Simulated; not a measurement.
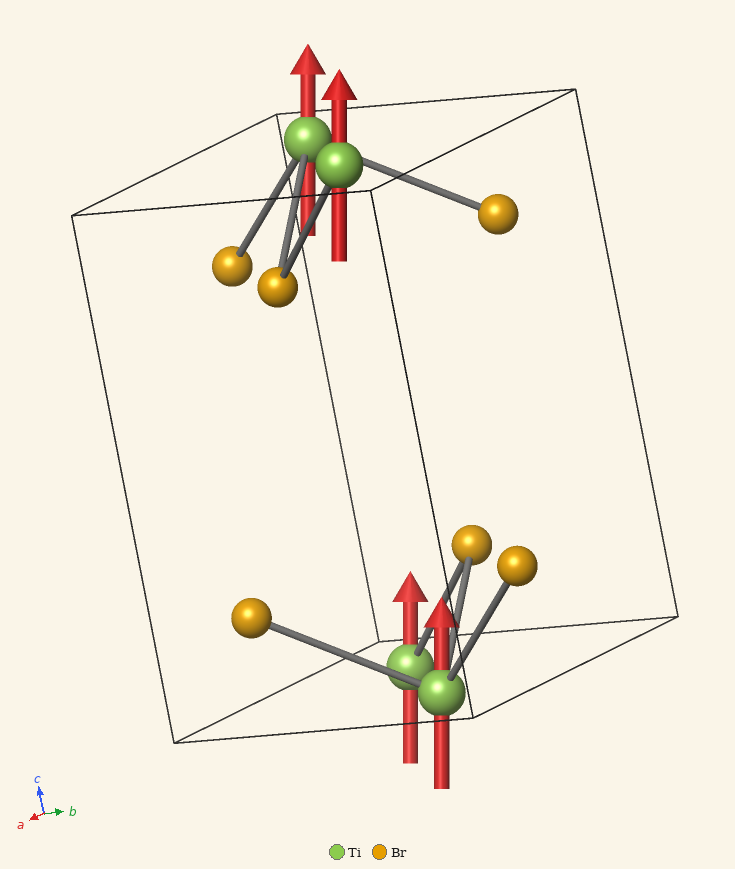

Crystal structure, ball-and-stick style, seen slightly off an axis. The cell (the run's own, in a reduced setting) is drawn as a box. Arrows are the site magnetic moments above 0.25 μB (those induced on non-metal atoms are left out); longer means larger, and red and blue are up and down (without spin-orbit coupling the axis itself is arbitrary).

This is the state reached for TiBr$_{3}$. Method used: DFT PBE, scalar-relativistic, plane waves, PAW. It ran with a basis cut at 420 eV, k-points about 0.19 Å⁻¹ apart, Gaussian smearing of 0.1 eV, collinear spins.

Q: What is the magnetic arrangement?

A: Ferromagnetic (within this cell). Site moments: 2 Ti +0.8 μB. The net spin moment of the whole cell is 2.0 μB, including what lies between the atoms and on sites without an arrow.

The model was built from a structure as deposited in the Crystallography Open Database. The picture shows the end point of a geometry optimisation with DFT PBE, scalar-relativistic, plane waves, PAW.

A run of the PBE cell relaxation behind this (8 atoms in its input) took 15 min (wall time) on one thread of Arm Neoverse V2, with a peak memory of 0.96 GiB. Command: `dft run input.yaml --threads 1 --pin off --max-ram 2560MiB --backend cpu --events-out ev --progress --plain --runs-dir out`. The host was shared, and the program was a development build.
